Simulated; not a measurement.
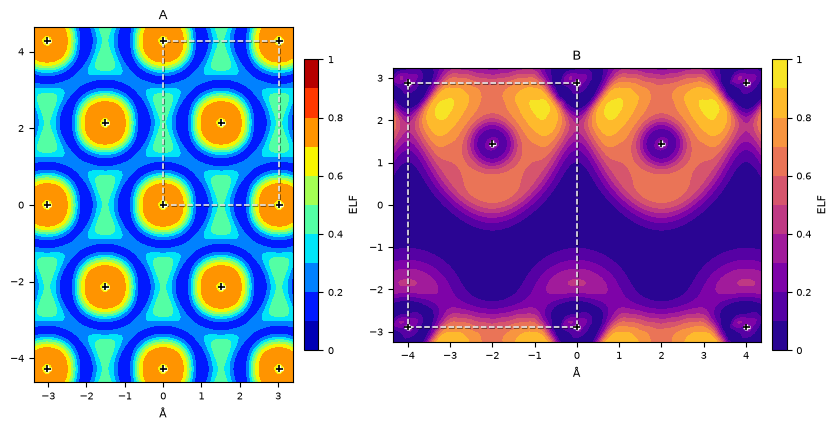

The electron localisation function of 2 systems, each on a plane through atoms (crosses mark nuclei in the plane).

These are results of DFT, PBEsol, PAW with the program's default frozen-core files, scalar-relativistic, not measurements.

System 1: V, the (011) plane of the conventional cell. Space group Im-3m; computed pressure about −12 GPa in this cell; the program warned that a starting moment wasn't kept; spin-polarised, but the moments vanished.

```xyz
2
Lattice="3.0260 0.0000 0.0000 0.0000 3.0260 0.0000 0.0000 0.0000 3.0260" Properties=species:S:1:pos:R:3 pbc="T T T"
V     0.0000    0.0000    0.0000
V     1.5130    1.5130    1.5130
```

System 2: AlAs, the (010) plane of the conventional cell. Space group I-4m2; changed on purpose from its base cell (zz strain of +2 %, PAW files).

Question: Which map belongs to which system?

Answer: Panel A is system 1, V: the plane holds V. V–V (2.62 Å): the ELF is about 0.25 at the midpoint (no shared electron pair shows on this line). Panel B is system 2, AlAs: the plane holds Al and As. Al–As (2.47 Å): the ELF peaks at about 0.90 between the atoms (localised, covalent bonding).

Of two timed runs behind this, the shorter took 9.9 s of wall time and the longer 15 s, on one thread of Arm Neoverse V1 or Arm Neoverse V2. Launch command: `dft run input.yaml --threads 1 --pin off --max-ram 3072MiB --backend cpu --events-out ev --progress --plain --runs-dir out`. The hosts were shared, and the program was a development build.
